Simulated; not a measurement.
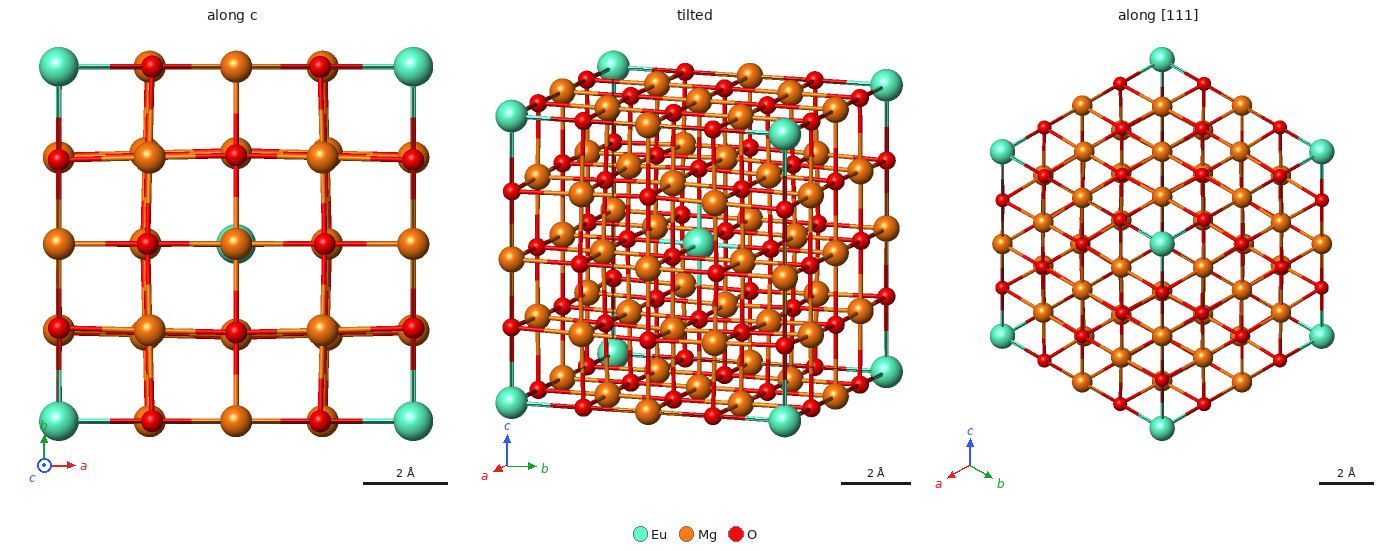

Ball-and-stick representation of a periodic structure, projected along the c axis, slightly off an axis and along [111]. The box is the drawn cell (a repeat of the simulation cell); atoms on or close to its faces, edges and corners are drawn wherever they repeat.

The box has a = 8.51 Å, b = 8.51 Å, c = 8.51 Å, α = 90.00°, β = 90.00°, γ = 90.00°.

Bonding distances used: Eu–O up to 2.82 Å, Mg–O up to 2.61 Å (cut-off distances).

The composition is EuMg$_{15}$O$_{16}$.

**What is the coordination of Eu?**

Six O in an octahedral arrangement at about 2.2 Å.

**Describe the environment of the Mg atoms.**

Each Mg has six O in an octahedral arrangement at about 2.0 to 2.2 Å.

**Is the bonded network molecular, chain-like, layered or three-dimensional?**

The bonds build a three-dimensional framework.

The structure comes from a structure listed in the Materials Project, repeated into a supercell with a point defect put in. The atoms were relaxed in a fixed cell with the program, DFT PBE+U, scalar-relativistic, plane waves, PAW.

Run time: the PBE+U relaxation behind this (32 atoms in its input) took 44 s of wall time on 8 threads of Intel Xeon at 2.5 GHz (Skylake/Cascade Lake), with a peak memory of 1.3 GiB. The host was shared with other jobs. The program was a development build.
